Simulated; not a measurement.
Input of the run:

```
crystal:
  lattice:
    - [2.57022685, 1.48392228, 4.7453613]
    - [-2.57022685, 1.48392228, 4.7453613]
    - [0.0, -2.96784456, 4.7453613]
  atoms:
    - { symbol: Fe, position: [0.35542, 0.35542, 0.35542], spin: 4.0 }
    - { symbol: Fe, position: [0.64458, 0.64458, 0.64458], spin: -4.0 }
    - { symbol: Ti, position: [0.14645, 0.14645, 0.14645], spin: 1.0 }
    - { symbol: Ti, position: [0.85355, 0.85355, 0.85355], spin: -1.0 }
    - { symbol: O, position: [0.5623, 0.95085, 0.2214] }
    - { symbol: O, position: [0.2214, 0.5623, 0.95085] }
    - { symbol: O, position: [0.95085, 0.2214, 0.5623] }
    - { symbol: O, position: [0.4377, 0.04915, 0.7786] }
    - { symbol: O, position: [0.7786, 0.4377, 0.04915] }
    - { symbol: O, position: [0.04915, 0.7786, 0.4377] }
  symmetry: { detect: false, time_reversal: true }
kpoints:
  mp_grid: { grid: [4, 4, 4], shift: [0.0, 0.0, 0.0] }
magnetization:
  spin_polarized: true
scf:
  occupations: { method: fermi_dirac, width: 0.026 }
  lower_state_search: "off"
  max_iter: 200
hamiltonian:
  pseudopotentials: { kind: paw }
  xc: pbe
  hubbard:
    projectors: all-electron-ortho-atomic
    sites:
      - { species: Fe, l: d, u_eff: 2.74 }
      - { species: Ti, l: d, u_eff: 2.34 }
basis:
  ecutwfc: 420
  fft_grid_basis: typed
output:
  forces: true
  stress: true
  eigenvalues: true
  bader: true
  populations: true
  elf: true
  write_potential: true
  volumetric_format: npy
  dos:
    e_range: [-12, 8]
    de: 0.05
    projected: { site_lists: { Fe: [Fe], O: [O], Ti: [Ti] } }
checkpoint:
  read: saved_state
```

What will the density of states look like?

There is a gap; over the k points computed it is 1.78 eV. By projected weight, the top eV of the valence band is Fe 3d (60 %) and O 2p (30 %); the bottom eV of the conduction band is Ti 3d (65 %) and Fe 3d (25 %). Over the range shown, the centre of the Fe 3d weight lies 1.7 eV below the Fermi level, and about 60 % of the shell is filled. The tallest peak in the window is at 1.8 eV; by projected weight it is Ti 3d (55 %) and Fe 3d (30 %).

Gaps of Fe, Co and Ni magnets come out somewhat low on these PAW datasets. The run kept no symmetry, so the electronic state (orbital or magnetic order) can be less symmetric than the lattice.

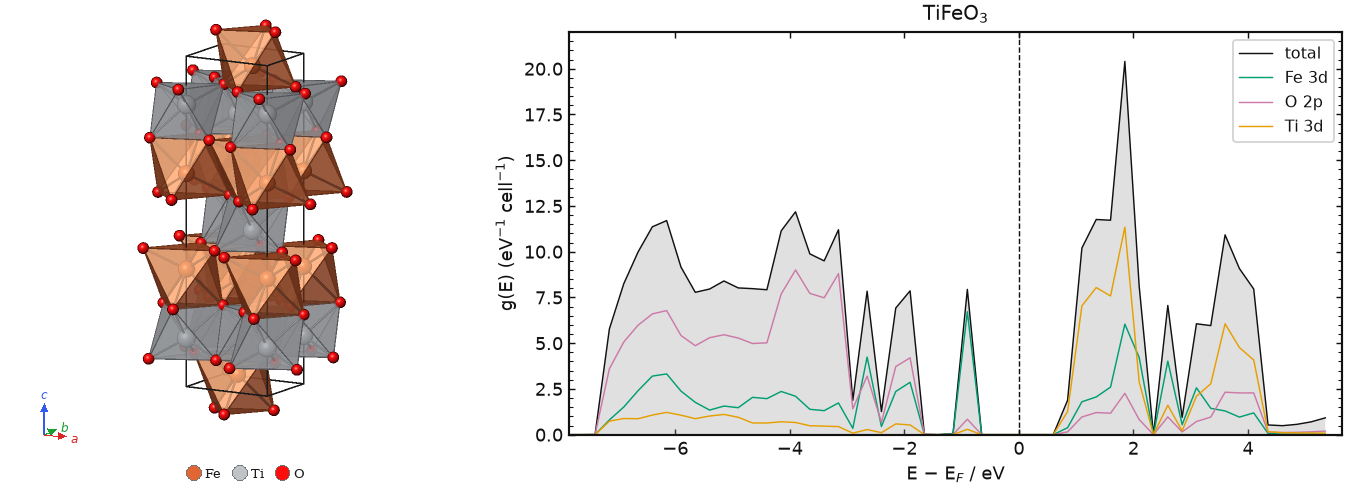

Density of states, beside the structure. Energies are counted from the Fermi level. The partial curves are projected on Löwdin-orthogonalised atomic shells.

Time and hardware: the run behind this (10 atoms in its input) took 67 s of wall time on 2 threads (processor not recorded). The program was a development build.
